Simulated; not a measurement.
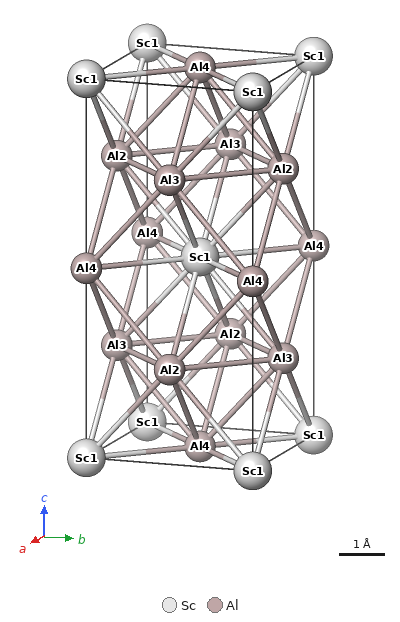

Figure 1. The structure of run A (ball-and-stick view of the cell 2 times as large as that of the calculation, set on its symmetry axes, seen slightly off an axis; atoms are numbered from 1 in the order of the input). Near neighbours in the crystal (not all of them lie inside the picture): Sc has 12 Al at 2.80 to 2.93 Å; Al has 8 Al at 2.80 to 2.93 Å and 4 Sc at 2.80 to 2.93 Å.

# Two runs on ScAl$_{3}$

System: ScAl$_{3}$ (I4/mmm, 4 atoms in the cell).
Method of run A: DFT LDA, scalar-relativistic, plane waves, PAW, no spin polarisation.

The structure derives from a Materials Project entry. Text and figures count atoms from 1; the logs count them from 0 in places.

**Input file, run A**
```yaml
crystal:
  lattice:
    - [-1.9766558729, 1.9766558729, 4.331614728]
    - [1.9766558729, -1.9766558729, 4.331614728]
    - [1.9766558729, 1.9766558729, -4.331614728]
  atoms:
    - { symbol: Sc, position: [0.0, 0.0, 0.0] }
    - { symbol: Al, position: [0.75, 0.25, 0.5] }
    - { symbol: Al, position: [0.25, 0.75, 0.5] }
    - { symbol: Al, position: [0.5, 0.5, 0.0] }
basis:
  ecutwfc: 420
kpoints:
  mp_grid: { grid: [14, 14, 14] }
hamiltonian:
  xc: lda
scf:
  occupations: { method: fermi_dirac, width: 0.15 }
output:
  forces: true
  stress: true
  eigenvalues: true
relax:
  adjacent_minimum: "off"
  f_tol: 0.001
  max_steps: 60
  cell: { stress_tol: 0.01 }
```

Launched with:
```bash
dft run input.yaml --threads 1 --pin off --max-ram 3072MiB --backend cpu --events-out ev --progress --plain --runs-dir out
```

Hardware: 1 thread of Intel Xeon @ 2.50GHz (Skylake/Cascade Lake), 189 GiB of memory available, shared host.

**Output, shortened to warnings, some set-up lines, iterations and results (run A)**
```
Basis set: ecut = 420 eV, 1355 PW (Γ)
Symmetry: 16 space group operations
k-points: 244 of 2744
Initial density: superposition of atomic densities (neutral atoms: chi_scale 0, normalization atom), corrected by the library's trained network
[...]
SCF iter   1: F=—  HF=-3629.306621 eV  |F-HF|=—  |Δ(HF+E_count)|=         —  Δρ=4.36e-3  dr2=1.38e-2  ethr=1.77e-3  ⟨swp⟩=5.4  Hψ=21386  notcnv=0
SCF iter   2: F=—  HF=-3629.303634 eV  |F-HF|=—  |Δ(HF+E_count)|=   2.99e-3  Δρ=2.35e-3  dr2=4.59e-3  ethr=6.90e-5  ⟨swp⟩=1.0  Hψ=5612  notcnv=0
SCF iter   3: F=—  HF=-3629.302467 eV  |F-HF|=—  |Δ(HF+E_count)|=   1.17e-3  Δρ=7.66e-4  dr2=4.62e-4  ethr=2.29e-5  ⟨swp⟩=2.0  Hψ=4894  notcnv=0
SCF iter   4: F=—  HF=-3629.302308 eV  |F-HF|=—  |Δ(HF+E_count)|=   1.59e-4  Δρ=1.28e-4  dr2=1.07e-5  ethr=2.31e-6  ⟨swp⟩=2.8  Hψ=6142  notcnv=0
SCF iter   5: F=—  HF=-3629.302304 eV  |F-HF|=—  |Δ(HF+E_count)|=   3.85e-6  Δρ=2.25e-5  dr2=4.27e-7  ethr=5.37e-8  ⟨swp⟩=2.5  Hψ=5100  notcnv=0
[... 16 lines ...]
SCF iter   2: F=—  HF=-3629.302311 eV  |F-HF|=—  |Δ(HF+E_count)|=   3.36e-7  Δρ=4.28e-7  dr2=1.08e-10  ethr=1.93e-12  ⟨swp⟩=2.6  Hψ=6498  notcnv=0
SCF iter   3: F=—  HF=-3629.302311 eV  |F-HF|=—  |Δ(HF+E_count)|=  2.27e-11  Δρ=1.36e-7  dr2=1.41e-11  ethr=1.00e-12  ⟨swp⟩=1.0  Hψ=3660  notcnv=0
SCF iter   4: F=-3629.302311 eV  HF=-3629.302311 eV  |F-HF|=2.27e-12  |Δ(HF+E_count)|=  5.00e-12  Δρ=2.56e-8  dr2=4.69e-13  ethr=1.00e-12  ⟨swp⟩=3.2  Hψ=13587  notcnv=0
SCF 4 converged in 4 iterations: F = -3629.302311 eV  dr2 = 4.69e-13
relax step   4: F+E_penalty+E_count = -3629.30231065 eV  Δ(F+E_penalty+E_count) = -1.076e-5 eV  max|allowed force component| = 1.171e-17 eV/Å  Δτ_max = 0.0000 Å  P = +0.001 …
basis re-selected at this cell: Δ(F+E_penalty+E_count) = -1.076e-5 eV, ΔP = +0.000 GPa vs the last step (what re-selecting the basis moved, of the pressure what is left beyond the Pulay correction that the steps carried, after the strain that the cell walked since its last selection, with what the …
SCF converged after 4 iterations
Free energy (F): -3629.302311 eV
Harris-Foulkes:  -3629.302311 eV  (|F-HF|=2.27e-12)
Internal energy: -3629.145705 eV  (E = F + TS)
E sigma→0 (E₀):  -3629.224008 eV
Entropy (-TS):   -0.156605 eV (-39.151 meV/atom)
Fermi energy:    8.712476 eV
--- Per-component energies (eV) ---
  E_band       = -125.760568
  E_kinetic    = 333.721690
  E_local      = -1006.132067  (includes V_loc(G=0)·N_el)
  E_nonlocal   = 120.792636
  E_hartree    = 387.493539
  E_xc         = -222.922790
  E_vxc        = -218.754769  (∫ρ·V_xc dr)
  E_paw        = -2240.750904  (= ΣΔE_a)
  E_vpaw       = -130.375113  (= ΣTr[D̂ρ^β])
  E_aug_tail   = -0.000002  (compensation charges beyond the density's cutoff)
  E_ewald      = -1001.819880
  E_core_change = 0.472072  (= ΣΔE_core)
  E_smearing   = -0.156605  (= −TS)
  E_closure    = 0.000000  (closes the sum)
  Σ components = -3629.302311   (vs F -3629.302311, Δ=0.00e0)
--- Forces (eV/Å), atoms counted from 1 ---
  atom   1  Sc     0.00000000     0.00000000     0.00000000
  atom   2  Al     0.00000000    -0.00000000     0.00000000
  atom   3  Al     0.00000000     0.00000000     0.00000000
  atom   4  Al    -0.00000000     0.00000000    -0.00000000
  max |Σ_I F_I| component: 6.94e-18 eV/Å
--- Stress (GPa, compression-positive) ---
        0.000408       0.000000       0.000000
        0.000000       0.000408       0.000000
       -0.000000       0.000000       0.001293
  P = ⅓ Tr σ = 0.0007 GPa (0.007 kbar)
--- Relaxed structure (3 steps of the walk, 3 accepted, 1 SCFs on fresh bases) ---
  F+E_penalty+E_count = -3629.30231065 eV   max|allowed force component| = 1.171e-17 eV/Å   (the final SCF, on the basis selected at the relaxed cell)
  cell:  # Å, volume = 67.7356 Å³
    - [-1.977249127005619, 1.977249127005619, 4.3314568129027515]
    - [1.977249127005619, -1.977249127005619, 4.3314568129027515]
    - [1.977249127005619, 1.977249127005619, -4.3314568129027515]
  atoms:
[...]
```

For run B the input was changed thus:
```diff
-  mp_grid: { grid: [14, 14, 14] }
+  mp_grid: { grid: [21, 21, 21] }
-  occupations: { method: fermi_dirac, width: 0.15 }
+  occupations: { method: tetrahedron_uncorrected }
+  initial_density: { chi_scale: 0.0 }
```

Predict how the results change.

The energy of run B (smearing taken to zero) is 3.6 meV per atom higher, the joint effect of these numerical settings. The SCF takes 19 iterations over all geometry steps against 18. The irreducible k-points go from 244 to 726. On the same kind of shared host run B took about 2.7 times as long. The two runs start from different initial densities, which also moves the count.

**Output, shortened to warnings, some set-up lines, iterations and results (run B)**
```
Warning: relax: with tetrahedron occupations the Hellmann–Feynman forces and the energy need not agree along the walk (scf.occupations.method in the input reference, under Limitations); prefer a smearing scheme for the relaxation and re-run the relaxed geometry with tetrahedron occupations for the final energies/DOS
Basis set: ecut = 420 eV, 1355 PW (Γ)
Symmetry: 16 space group operations
k-points: 726 of 9261
Initial density: superposition of atomic densities (chi_scale 0, normalization cell)
[...]
SCF iter   1: F=—  HF=-3629.444200 eV  |F-HF|=—  |Δ(HF+E_count)|=         —  Δρ=2.11e-2  dr2=4.29e-1  ethr=3.10e-3  ⟨swp⟩=6.1  Hψ=62201  notcnv=0
SCF iter   2: F=—  HF=-3629.306180 eV  |F-HF|=—  |Δ(HF+E_count)|=   1.38e-1  Δρ=1.40e-2  dr2=1.93e-1  ethr=2.14e-3  ⟨swp⟩=1.5  Hψ=16332  notcnv=0  defer=1
SCF iter   3: F=—  HF=-3629.210467 eV  |F-HF|=—  |Δ(HF+E_count)|=   9.57e-2  Δρ=2.09e-3  dr2=3.87e-3  ethr=9.65e-4  ⟨swp⟩=2.0  Hψ=16620  notcnv=0  defer=102
SCF iter   4: F=—  HF=-3629.209589 eV  |F-HF|=—  |Δ(HF+E_count)|=   8.78e-4  Δρ=5.59e-4  dr2=1.65e-4  ethr=1.94e-5  ⟨swp⟩=2.7  Hψ=19325  notcnv=0  defer=142
SCF iter   5: F=—  HF=-3629.209500 eV  |F-HF|=—  |Δ(HF+E_count)|=   8.90e-5  Δρ=1.09e-4  dr2=6.14e-6  ethr=8.26e-7  ⟨swp⟩=2.3  Hψ=16561  notcnv=0  defer=142
[... 17 lines ...]
SCF iter   2: F=—  HF=-3629.209507 eV  |F-HF|=—  |Δ(HF+E_count)|=   1.64e-9  Δρ=3.62e-7  dr2=4.99e-11  ethr=1.00e-12  ⟨swp⟩=3.0  Hψ=23138  notcnv=0  defer=1
SCF iter   3: F=—  HF=-3629.209507 eV  |F-HF|=—  |Δ(HF+E_count)|=  1.36e-11  Δρ=7.46e-8  dr2=4.41e-12  ethr=1.00e-12  ⟨swp⟩=1.0  Hψ=10166  notcnv=0
SCF iter   4: F=-3629.209507 eV  HF=-3629.209507 eV  |F-HF|=9.09e-13  |Δ(HF+E_count)|=  9.09e-13  Δρ=2.34e-8  dr2=2.62e-13  ethr=1.00e-12  ⟨swp⟩=4.0  Hψ=34480  notcnv=0
SCF 4 converged in 4 iterations: F = -3629.209507 eV  dr2 = 2.62e-13
relax step   4: F+E_penalty+E_count = -3629.20950681 eV  Δ(F+E_penalty+E_count) = +9.223e-6 eV  max|allowed force component| = 6.939e-18 eV/Å  Δτ_max = 0.0000 Å  P = -0.000 …
basis re-selected at this cell: Δ(F+E_penalty+E_count) = +9.223e-6 eV, ΔP = -0.000 GPa vs the last step (what re-selecting the basis moved, of the pressure what is left beyond the Pulay correction that the steps carried, after the strain that the cell walked since its last selection, with what the …
SCF converged after 4 iterations
Free energy (F): -3629.209507 eV
Harris-Foulkes:  -3629.209507 eV  (|F-HF|=9.09e-13)
Internal energy: -3629.209506 eV  (E = F + TS)
E sigma→0 (E₀):  -3629.209507 eV
Entropy (-TS):   -0.000001 eV (-0.000 meV/atom)
Fermi energy:    8.709302 eV
--- Per-component energies (eV) ---
  E_band       = -125.822708
  E_kinetic    = 333.690231
  E_local      = -1005.586046  (includes V_loc(G=0)·N_el)
  E_nonlocal   = 120.739695
  E_hartree    = 387.232689
  E_xc         = -222.949237
  E_vxc        = -218.788233  (∫ρ·V_xc dr)
  E_paw        = -2240.735442  (= ΣΔE_a)
  E_vpaw       = -130.343744  (= ΣTr[D̂ρ^β])
  E_aug_tail   = -0.000002  (compensation charges beyond the density's cutoff)
  E_ewald      = -1002.073466
  E_core_change = 0.472072  (= ΣΔE_core)
  E_smearing   = -0.000001  (= −TS)
  E_closure    = -0.000000  (closes the sum)
  Σ components = -3629.209507   (vs F -3629.209507, Δ=0.00e0)
--- Forces (eV/Å), atoms counted from 1 ---
  atom   1  Sc     0.00000000     0.00000000     0.00000000
  atom   2  Al     0.00000000    -0.00000000     0.00000000
  atom   3  Al    -0.00000000     0.00000000     0.00000000
  atom   4  Al    -0.00000000     0.00000000     0.00000000
  max |Σ_I F_I| component: 1.73e-18 eV/Å
--- Stress (GPa, compression-positive) ---
       -0.000490       0.000000       0.000000
        0.000000      -0.000490       0.000000
       -0.000000       0.000000       0.000207
  P = ⅓ Tr σ = -0.0003 GPa (-0.003 kbar)
--- Relaxed structure (3 steps of the walk, 3 accepted, 1 SCFs on fresh bases) ---
  F+E_penalty+E_count = -3629.20950681 eV   max|allowed force component| = 6.939e-18 eV/Å   (the final SCF, on the basis selected at the relaxed cell)
  cell:  # Å, volume = 67.6766 Å³
    - [-1.976004149665249, 1.976004149665249, 4.333143009418249]
    - [1.976004149665249, -1.976004149665249, 4.333143009418249]
    - [1.976004149665249, 1.976004149665249, -4.333143009418249]
  atoms:
[...]
```

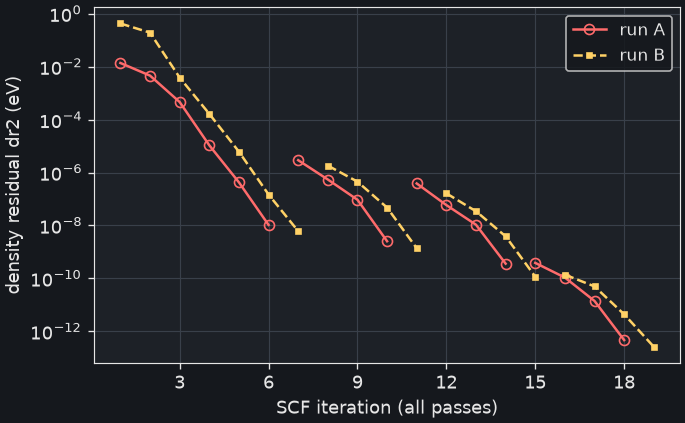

Figure 2. Convergence of the two runs: density residual dr2 against the SCF iteration. A break in a curve parts two SCF passes. Run A takes 18 iterations in all, and run B takes 19.

**The two runs side by side**

| quantity | run A | run B |
| --- | --- | --- |
| outcome | converged | converged |
| free energy per atom (eV) | −907.3256 | −907.3024 |
| energy per atom, smearing taken to zero (eV) | −907.3060 | −907.3024 |
| gap on the mesh (eV) | 0.00 | 0.00 |
| pressure (GPa) | 0.00 | 0.00 |
| volume per atom (Å³) | 16.93 | 16.92 |
| largest force (eV/Å) | 0.000 | 0.000 |
| SCF iterations | 18 | 19 |
| irreducible k-points | 244 | 726 |
| wall time (shared host) | 1.8 min | 5 min |

For both runs: Results are sensitive to the k-point mesh.
